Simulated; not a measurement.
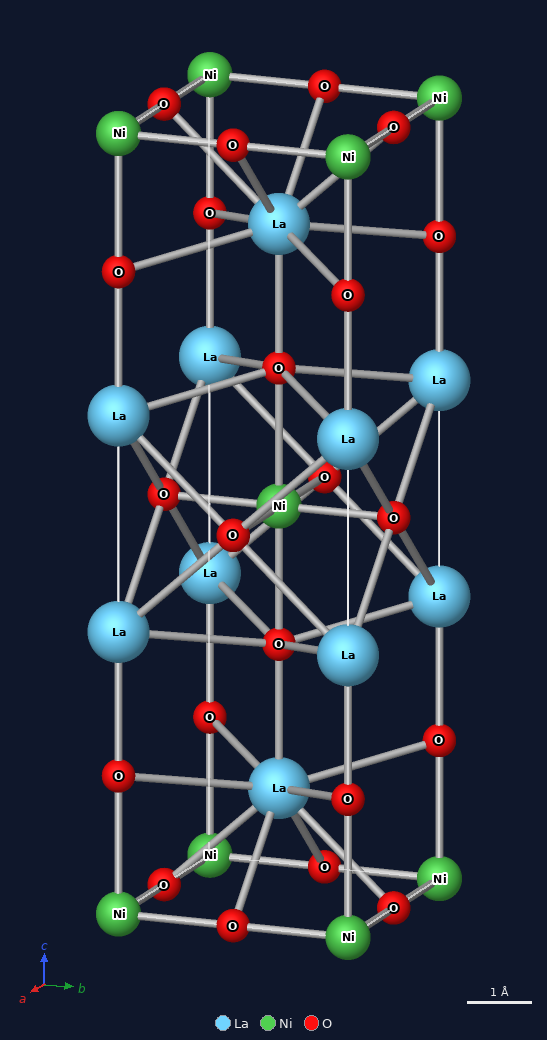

The figure gives a ball-and-stick picture of the atoms, viewed slightly off an axis. The wireframe shows the conventional unit cell.

Lattice parameters: a = 3.91 Å, b = 3.91 Å, c = 12.77 Å, α = 90.00°, β = 90.00°, γ = 90.00°.

Question: Determine the stoichiometry.

Answer: La2NiO4. The cell holds 4 La, 2 Ni, 8 O, counting shared atoms by their share.

Question: Which Bravais lattice does it have?

Answer: Body-centred tetragonal.

Question: Which space group does it belong to?

Answer: I4/mmm (No. 139), with La on 4e, Ni on 2a, O on 4c and O on 4e.

Question: Which textbook structure type do you recognise?

Answer: K₂NiF₄ type.

Question: Describe the environment of the Ni atoms.

Answer: Each Ni has six O in a distorted octahedral arrangement at about 2.0 to 2.3 Å.

The geometry is that of a structure as deposited in the Crystallography Open Database, scaled to 103.1 % of the listed volume, without relaxation. It was the input of a calculation with the program.

At this level of theory the cell isn't at rest (stretched, at -6 GPa and force components up to 1.4 eV/Å), so its distances can differ from those at equilibrium, the more so the softer the solid.

Cost: the run behind this (7 atoms in its input) needed 82 s of wall time on one thread (processor not recorded). The program was a development build.
